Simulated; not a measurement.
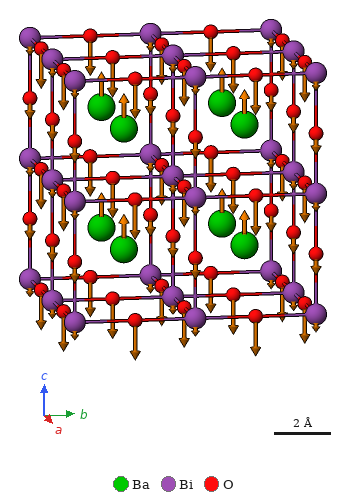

One vibrational mode of crystalline BaBiO3 at the zone centre. The orange arrows are the displacements of the atoms (eigenvector over the root of the mass), of arbitrary overall length and sign. Style: ball-and-stick. Shown: the conventional cell (4 times the calculation's cell), slightly off an axis. Lengths and directions refer to the drawn axes. Only the shorter bonds are drawn.

The calculation used DFT PBE, scalar-relativistic, plane waves, PAW.

Input
```yaml
crystal:
  lattice:
    - [0.0, 4.4142385134, 4.4142385134]
    - [4.4142385134, 0.0, 4.4142385134]
    - [4.4142385134, 4.4142385134, 0.0]
  atoms:
    - { symbol: Ba, position: [0.25, 0.25, 0.25] }
    - { symbol: Ba, position: [0.75, 0.75, 0.75] }
    - { symbol: Bi, position: [0.0, 0.0, 0.0] }
    - { symbol: Bi, position: [0.5, 0.5, 0.5] }
    - { symbol: O, position: [0.7496406567, 0.2503593433, 0.2503593433] }
    - { symbol: O, position: [0.2503593433, 0.7496406567, 0.2503593433] }
    - { symbol: O, position: [0.2503593433, 0.7496406567, 0.7496406567] }
    - { symbol: O, position: [0.7496406567, 0.2503593433, 0.7496406567] }
    - { symbol: O, position: [0.2503593433, 0.2503593433, 0.7496406567] }
    - { symbol: O, position: [0.7496406567, 0.7496406567, 0.2503593433] }
basis:
  ecutwfc: 420
kpoints:
  mp_grid: { grid: [8, 8, 8] }
hamiltonian:
  xc: pbe
scf:
  occupations: { method: fermi_dirac, width: 0.15 }
output:
  eigenvalues: true
phonons:
  method: dfpt
  eigenvectors: true
```

Run as
```bash
dft run input.yaml --threads 4 --pin off --max-ram 12288MiB --backend cpu --events-out ev --progress --plain --runs-dir out
```

The frequencies depend somewhat on the k-mesh and the smearing.

Give the symmetry, activity and frequency of this mode.

This is the T₁u mode (triply degenerate; one member of the set is drawn) at 26 cm⁻¹, optical level 2 of 10, counted from below (1 lower level is imaginary, so the structure is unstable), infrared-active by symmetry. All motion is along c; the kinetic energy is shared as Ba 57 %, O 29 %, Bi 14 %. In this calculation the crystal has no gap, so free carriers would screen its infrared response.

The PBE phonon run behind this took 22 min of wall time on 4 threads (processor not recorded). The program was a development build.
